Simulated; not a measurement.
Run report: CuPt, band-structure calculation

- system: CuPt (R-3m, 2 atoms in the cell)
- method: DFT, LDA, all-electron LAPW, scalar-relativistic, no spin polarisation

The structure derives from a Materials Project entry. It belongs to a series of runs on one base structure; here: functional lda. Figures and captions count atoms from 1; the log counts them from 0 in places.

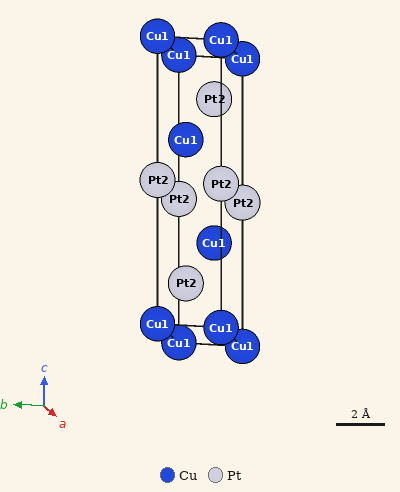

*The input geometry (spheres-only view of the cell 3 times as large as that of the calculation, set on its symmetry axes, seen at an oblique angle; atoms are numbered from 1 in the order of the input).*

Summary:

| quantity | value |
| --- | --- |
| outcome | converged |
| space group (tolerance 0.01 Å) | R-3m (166) |
| electrons in bands | 61 |
| free energy | −545644.6836 eV |
| Fermi energy | 22.545 eV |
| pressure | −9.75 GPa |
| electronic character | metal |
| largest force (length of the vector) | under 0.001 eV/Å |
| hardware | 1 thread of Intel Xeon (Granite Rapids), 64 GiB of memory available, shared host |
| wall time | 1.8 min |
| peak memory | 1.8 GiB |

Notes:

Spin–orbit coupling is left out, which matters for Pt. The cell is under a tension of 9.7 GPa at this level, so it is not at its volume of zero pressure.

Input:
```yaml
crystal:
  lattice:
    - [1.3622969706, 0.7865225227, 4.24445499]
    - [-1.3622969706, 0.7865225227, 4.24445499]
    - [0.0, -1.5730450454, 4.24445499]
  atoms:
    - { symbol: Cu, position: [0.0, 0.0, 0.0] }
    - { symbol: Pt, position: [0.5, 0.5, 0.5] }
kpoints:
  mp_grid: { grid: [17, 17, 17] }
  band_path:
    path:
      - [0.0, 0.0, 0.0]
      - [0.5, 0.5, 0.5]
      - [0.8104411507, 0.1895588493, 0.5]
      - [0.5, -0.1895588493, 0.1895588493]
      - [0.5, 0.0, 0.0]
      - [0.0, 0.0, 0.0]
      - [0.3447794247, -0.3447794247, 0.0]
      - [0.6552205753, 0.0, 0.3447794247]
      - [0.5, 0.0, 0.5]
    npoints: 5
scf:
  occupations: { method: fermi_dirac, width: 0.08 }
hamiltonian:
  xc: lda
  pseudopotentials: { kind: all_electron, lapw: { basis_error: 0.0005 } }
output:
  forces: true
  stress: true
  eigenvalues: true
```

Command:
```bash
dft run input.yaml --threads 1 --pin off --max-ram 2048MiB --backend cpu --events-out ev --progress --plain --runs-dir out
```

Output:
```
LAPW: plane waves up to 9.012 Å⁻¹, error target 5.0e-4 eV per atom; small_component_spin mean_spin; Cu in spheres of 1.292 Å, 19 of its electrons in bands, Dirac shells []; Pt in spheres of 1.349 Å, 42 of its electrons in bands, Dirac shells [] (how accurate: hamiltonian.pseudopotentials.lapw.basis_error, Limitations)
Engine: dft, x86_64-unknown-linux-gnu
Pseudopotentials: kind: all_electron
Pseudopotential: Cu, LAPW, valence charge 19, lapw/all_electron/scalar/gaussian/Cu, Koelling and Harmon's equation, gaussian nucleus
Pseudopotential: Pt, LAPW, valence charge 42, lapw/all_electron/scalar/gaussian/Pt, Koelling and Harmon's equation, gaussian nucleus
Functional definition: SPW92
  exchange = slater_x
  correlation = pw_c
Crystal: 2 atoms, lattice volume = 27.287 Å³
Basis set: ecut = 309.41294979002663 eV, 337 PW (Γ), FFT grids on a1−a3, a2−a3, a3, exchange–correlation at level 2
Bands: 37, of which v1, the nominal top of the filled ones, is band 31 counted from 1 (30 counted from 0)
Symmetry: 12 space group operations
Space group: R-3m (ITA 166), of the structure as read, at distance tolerance 3.0e-5 Å
k-points: 489 of 4913
Non-local potential: Cu, projectors of the file, none
Non-local potential: Pt, projectors of the file, none
Initial density: superposition of atomic densities (chi_scale 0.1, normalization cell, long waves kept (reshape's long-wave potential 0.00 eV rms))
Initial wavefunctions: plane waves of lowest kinetic energy (no species holds an atomic orbital)
Functional: x = slater, c = lda
iter 1 solved again at ethr=6.47e-4 eV; its pass at ethr=1.00e-1 eV (dr2=3.95e-1 eV) is discarded
SCF iter   1: F=—  HF=-545645.969765 eV  |F-HF|=—  |Δ(HF+E_count)|=         —  Δρ=4.31e-2  dr2=3.96e-1  ethr=6.47e-4  ⟨swp⟩=2.4  Hψ=115786  notcnv=0
preconditioner: auto → Kerker (q_TF=auto, 3.120 Å⁻¹)  [metal: Δε(μ)=0.009 eV  Ē_g=12.360 eV  σ=0.080 eV  W_gap=0.03  n_scr=16 (ndim 8)  ℏωp=32.6 eV  f_vac=0.000  D(μ)=1.84/eV (n_scr^D=22)]
SCF iter   2: F=—  HF=-545647.682590 eV  |F-HF|=—  |Δ(HF+E_count)|=    1.71e0  Δρ=4.07e-2  dr2=9.72e-1  ethr=6.47e-4  ⟨swp⟩=3.0  Hψ=58879  notcnv=0
SCF iter   3: F=—  HF=-545644.953555 eV  |F-HF|=—  |Δ(HF+E_count)|=    2.73e0  Δρ=1.64e-2  dr2=1.35e-1  ethr=6.47e-4  ⟨swp⟩=2.0  Hψ=52945  notcnv=0
SCF iter   4: F=—  HF=-545644.741477 eV  |F-HF|=—  |Δ(HF+E_count)|=   2.12e-1  Δρ=1.34e-2  dr2=9.16e-2  ethr=2.21e-4  ⟨swp⟩=2.0  Hψ=55167  notcnv=0
iter 5 solved again at ethr=1.34e-5 eV; its pass at ethr=1.50e-4 eV (dr2=8.20e-3 eV) is discarded
SCF iter   5: F=—  HF=-545644.690642 eV  |F-HF|=—  |Δ(HF+E_count)|=         —  Δρ=5.71e-3  dr2=8.20e-3  ethr=1.34e-5  ⟨swp⟩=2.0  Hψ=87439  notcnv=0
the basis was enlarged: its passes take 1.1 MiB over the memory plan, 1 of 1 planned eigensolver slots
SCF iter   6: F=—  HF=-545644.683830 eV  |F-HF|=—  |Δ(HF+E_count)|=   6.81e-3  Δρ=2.88e-3  dr2=2.76e-3  ethr=1.34e-5  ⟨swp⟩=2.0  Hψ=52520  notcnv=0
SCF iter   7: F=—  HF=-545644.683980 eV  |F-HF|=—  |Δ(HF+E_count)|=   1.50e-4  Δρ=1.15e-3  dr2=4.56e-4  ethr=4.52e-6  ⟨swp⟩=2.0  Hψ=51779  notcnv=0
SCF iter   8: F=—  HF=-545644.683590 eV  |F-HF|=—  |Δ(HF+E_count)|=   3.90e-4  Δρ=4.66e-4  dr2=6.16e-5  ethr=7.47e-7  ⟨swp⟩=2.0  Hψ=52636  notcnv=0
SCF iter   9: F=—  HF=-545644.683568 eV  |F-HF|=—  |Δ(HF+E_count)|=   2.19e-5  Δρ=1.75e-4  dr2=9.19e-6  ethr=1.01e-7  ⟨swp⟩=2.0  Hψ=52635  notcnv=0
SCF iter  10: F=—  HF=-545644.683566 eV  |F-HF|=—  |Δ(HF+E_count)|=   1.57e-6  Δρ=5.27e-5  dr2=8.23e-7  ethr=1.51e-8  ⟨swp⟩=2.0  Hψ=52635  notcnv=0
SCF iter  11: F=-545644.683566 eV  HF=-545644.683566 eV  |F-HF|=3.28e-8  |Δ(HF+E_count)|=   2.11e-7  Δρ=1.09e-5  dr2=3.60e-8  ethr=1.35e-9  ⟨swp⟩=2.0  Hψ=52635  notcnv=0
SCF 1 converged in 11 iterations: F = -545644.683566 eV  dr2 = 3.60e-8
```

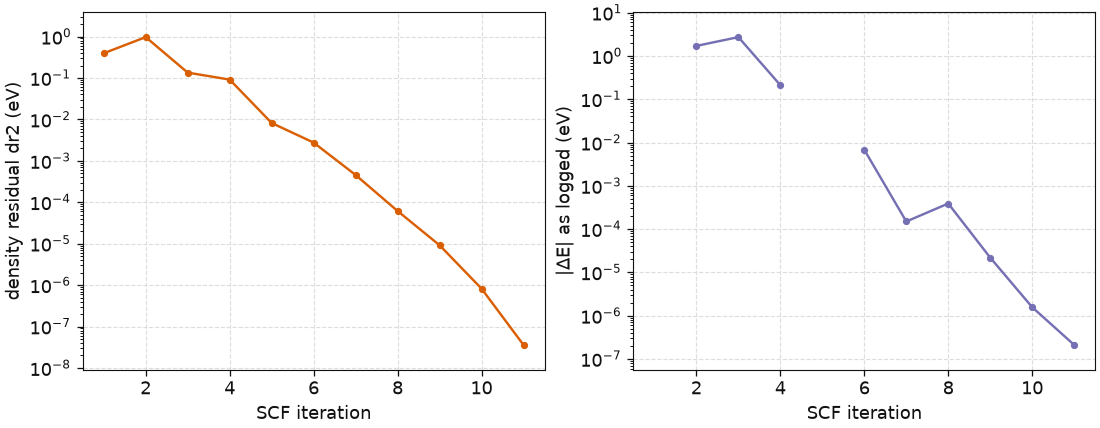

*Convergence of the self-consistent field: density residual dr2 and size of the energy change against the SCF iteration.*

The residual comes down, with one marked jump up, by a factor of about 2.5, at step 2.

```
NSCF: frozen V_eff on 41 k-points
SCF converged after 11 iterations
Free energy (F): -545644.683566 eV
Harris-Foulkes:  -545644.683566 eV  (|F-HF|=3.28e-8)
Internal energy: -545644.667284 eV  (E = F + TS)
E sigma→0 (E₀):  -545644.675425 eV
Entropy (-TS):   -0.016282 eV (-8.141 meV/atom)
Fermi energy:    22.544730 eV
--- Per-component energies (eV) ---
  E_band       = -3806.506328
  E_kinetic    = 614131.774035
  E_xc         = -11183.718568
  E_electrostatic = -1148592.722751  (all electrons and nuclei)
  E_smearing   = -0.016282  (= −TS)
  E_closure    = 0.000000  (closes the sum)
  E_atoms      = -545632.109050  (free atoms, spherical and without spin; not in F)
  Σ components = -545644.683566   (vs F -545644.683566, Δ=0.00e0)
  Basis errors (estimates in eV, not in F): energy 1.3e-4 per atom: plane waves 9.8e-5 (5.0e-5 summed), levels above the bands 6.7e-86, relativity 4.5e-9, radial functions 2.9e-5, core shells 2.5e-7; eigenvalues (radial functions only) 8.5e-7; not estimated: angular momenta, meshes, grids; target (lapw.basis_error) 5.0e-4; muffin-tin radii Cu 1.292 Å, Pt 1.349 Å
--- Forces (eV/Å), atoms counted from 1 ---
  atom   1  Cu     0.00000000    -0.00000000    -0.00000000
  atom   2  Pt     0.00000000     0.00000000    -0.00000000
  max |Σ_I F_I| component: 1.83e-30 eV/Å
--- Stress (GPa, compression-positive) ---
      -10.358523      -0.000000      -0.000000
       -0.000000     -10.358523      -0.000000
       -0.000000       0.000000      -8.526659
  P = ⅓ Tr σ = -9.7479 GPa (-97.479 kbar)
--- Band table (eV; the first three rows and the last of 489) ---
  k-point 0: bands = ["-280.3436", "-280.3436", "-280.2737", "-280.2599", "-280.2599", "-88.7212", "-75.9502", "-46.5800", "-46.5165", "-46.5165", "-44.5767", "-44.5705", "-44.4927", "-44.4927", "-44.4766", "-44.4748", "-44.4748", "-29.9382", "-29.9266", "-29.9266", "12.8152", "16.3018", "18.8238", "18.8238", "19.7295", "19.7295", "19.9373", "20.7915", "20.7915", "22.1914", "22.1914", "22.4374", "28.3879", "37.8953", "40.9557", "40.9557", "41.0932"]
  k-point 1: bands = ["-280.3436", "-280.3436", "-280.2737", "-280.2599", "-280.2599", "-88.7211", "-75.9492", "-46.5799", "-46.5178", "-46.5168", "-44.5766", "-44.5706", "-44.4927", "-44.4926", "-44.4765", "-44.4749", "-44.4748", "-29.9417", "-29.9364", "-29.9303", "12.9419", "16.3906", "18.7562", "18.9109", "19.6718", "19.7535", "19.9585", "20.7519", "20.8047", "21.4035", "22.1548", "23.3288", "28.4187", "38.0711", "40.1449", "40.7876", "41.0329"]
  k-point 2: bands = ["-280.3436", "-280.3436", "-280.2737", "-280.2599", "-280.2599", "-88.7207", "-75.9464", "-46.5794", "-46.5216", "-46.5178", "-44.5764", "-44.5710", "-44.4927", "-44.4925", "-44.4764", "-44.4750", "-44.4749", "-29.9850", "-29.9408", "-29.9310", "13.3118", "16.6436", "18.5781", "19.1583", "19.4783", "19.8264", "20.0182", "20.5742", "20.7582", "20.8501", "22.0499", "24.3617", "28.5397", "37.8638", "39.0348", "40.3463", "40.8346"]
  k-point 488: bands = ["-280.3436", "-280.3436", "-280.2737", "-280.2599", "-280.2599", "-88.7211", "-75.9492", "-46.5794", "-46.5178", "-46.5168", "-44.5766", "-44.5706", "-44.4927", "-44.4926", "-44.4765", "-44.4749", "-44.4748", "-29.9418", "-29.9389", "-29.9304", "14.2693", "16.1826", "18.7094", "18.9570", "19.1797", "19.7458", "20.1231", "20.1528", "20.5787", "20.6221", "21.4950", "21.5954", "35.1734", "38.1456", "38.4978", "41.3861", "41.8914"]
```

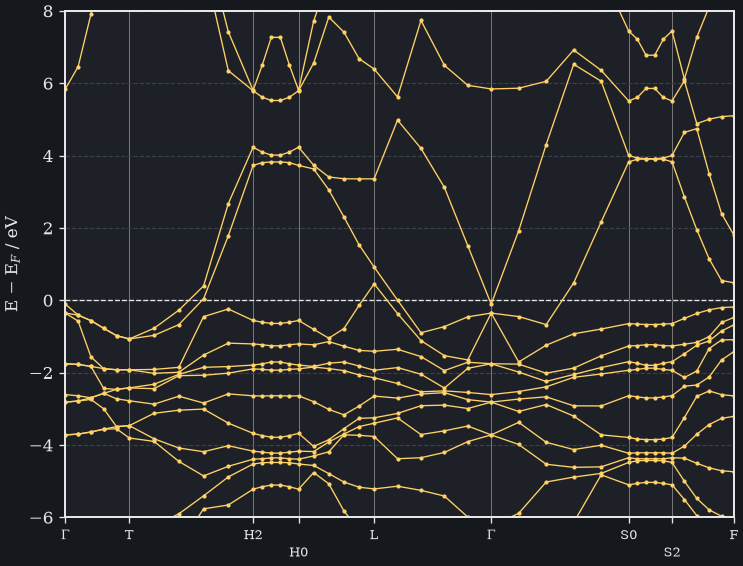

*Band structure along Γ–T–H2–H0–L–Γ–S0–S2–F, with energies from the Fermi level.*

Bands cross the Fermi level: a metal at this level of theory.
